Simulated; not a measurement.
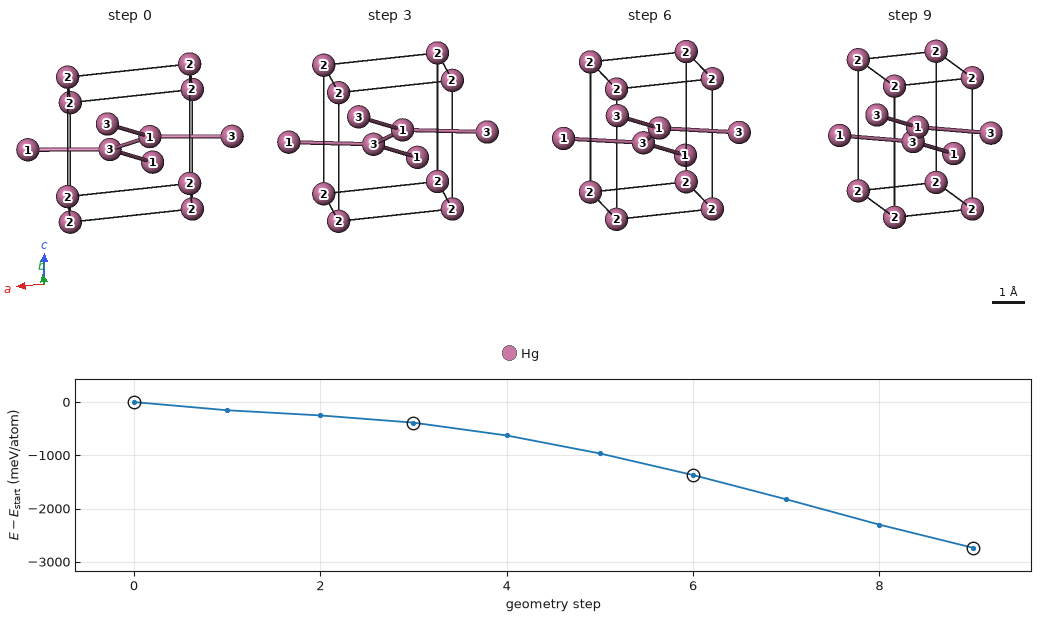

Frames of a relaxation of solid Hg (set up in P6/mmm) (coarse preliminary run), marked on the history of the run. A ball-and-stick model of the cell of the calculation, seen from a free direction.

Case: input drawn at random.

Method: DFT PBE, scalar-relativistic, plane waves, PAW.

Input file:
```yaml
crystal:
  lattice:
    - [4.5400020208, 0.0, 0.0]
    - [-2.2700010104, 3.9317570832, 0.0]
    - [0.0, 0.0, 3.87]
  atoms:
    - { symbol: Hg, position: [0.3333333333, 0.6666666667, 0.5] }
    - { symbol: Hg, position: [0.0, 0.0, 0.0] }
    - { symbol: Hg, position: [0.6666666667, 0.3333333333, 0.5] }
basis:
  ecutwfc: "12 Ha"
  xc_grid: 3
kpoints:
  mp_grid: { grid: [1, 5, 4] }
hamiltonian:
  xc: pbe
scf:
  occupations: { method: fermi_dirac, width: "3000 K" }
output:
  forces: true
  stress: true
  eigenvalues: true
relax:
  adjacent_minimum: "off"
  f_tol: 0.06
  max_steps: 10
  cell: {}
```

Launched with:
```bash
dft run input.yaml --threads 1 --pin off --max-ram 1331MiB --backend cpu --events-out ev --progress --plain --runs-dir out
```

Describe the path.

The relaxation stopped without meeting its thresholds, so the last structure isn't shown to be converged. It used up its limit of 10 steps. The largest moves relative to the cell, 0.29 Å, are those of Hg1 and Hg3. Hg3 goes along [−1 −2 0]. The drawn cell changes as follows: a 4.540 → 2.895 Å (−36.2 %), b 4.540 → 4.858 Å (+7.0 %), c 3.870 → 4.249 Å (+9.8 %), γ 120.0° → 107.3°; the volume changes by −17.4 %. Some distances before and after: Hg1–Hg3 2.621 → 2.505 Å, Hg1–Hg3 (another image) 2.621 → 2.577 Å. Bond angles that change, for instance: Hg3–Hg1–Hg3 120.0° → 68.4°, Hg3–Hg1–Hg3 120.0° → 145.8°. The space group (tolerance 0.01 Å) goes from P6/mmm (No. 191) to Cmmm (No. 65). Over 9 geometry steps the energy falls by 2734 meV per atom. Largest force component: 0.095 eV/Å at the start, 0.16 eV/Å at the end. The pressure goes from 15.73 to −6.28 GPa. The run took roughly 22 core-seconds on a shared host. From step 0 to 3: Hg atoms move most (0.12 Å), volume +12.9 %, energy −387 meV per atom. From step 3 to 6: Hg atoms move most (0.10 Å), volume −12.0 %, energy −984 meV per atom. From step 6 to 9: Hg atoms move most (0.06 Å), volume −16.9 %, energy −1364 meV per atom.

Limits of the set-up: the k-point mesh may be coarse for a cell with partly filled bands; the cutoff lies below the recommended one.
